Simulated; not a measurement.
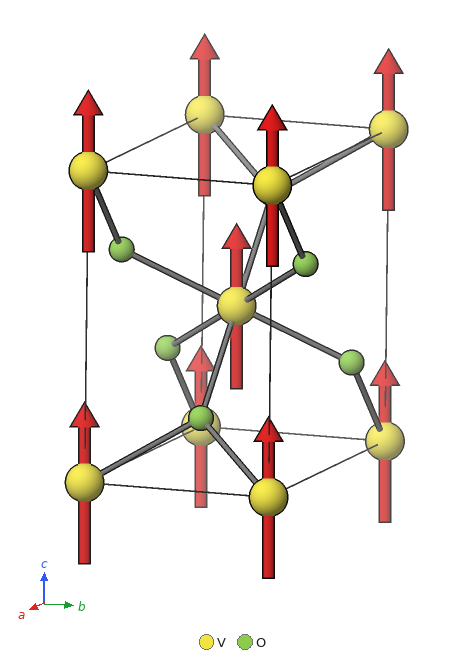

Ball-and-stick drawing of the structure, looking slightly off an axis. Thin lines show the simulation cell, with boundary atoms drawn in all their periodic places. Arrows are the site magnetic moments above 0.25 μB (those induced on non-metal atoms are left out); longer means larger, and red and blue are up and down (without spin-orbit coupling the axis itself is arbitrary).

This is the state reached for VO2. Level of theory and settings: DFT PBE, scalar-relativistic, plane waves, PAW, plane waves up to 420 eV, an 8×12×8 k-point grid, Gaussian smearing of 0.1 eV, collinear spins.

Describe the spin arrangement.

Ferromagnetic (within this cell). Site moments: 2 V +0.8 to +0.9 μB. The net spin moment of the whole cell is 2.0 μB, including what lies between the atoms and on sites without an arrow.

Its origin is an entry, possibly a prediction, of the Crystallography Open Database. The atoms were relaxed in a fixed cell with the program, DFT PBE, scalar-relativistic, plane waves, PAW.

Run time: the PBE relaxation behind this (6 atoms in its input) took 2.5 min of wall time on one thread of Intel Xeon Platinum 8488C (Sapphire Rapids), with a peak memory of 0.93 GiB. The host was shared, so the time is rough. The program was a development build.
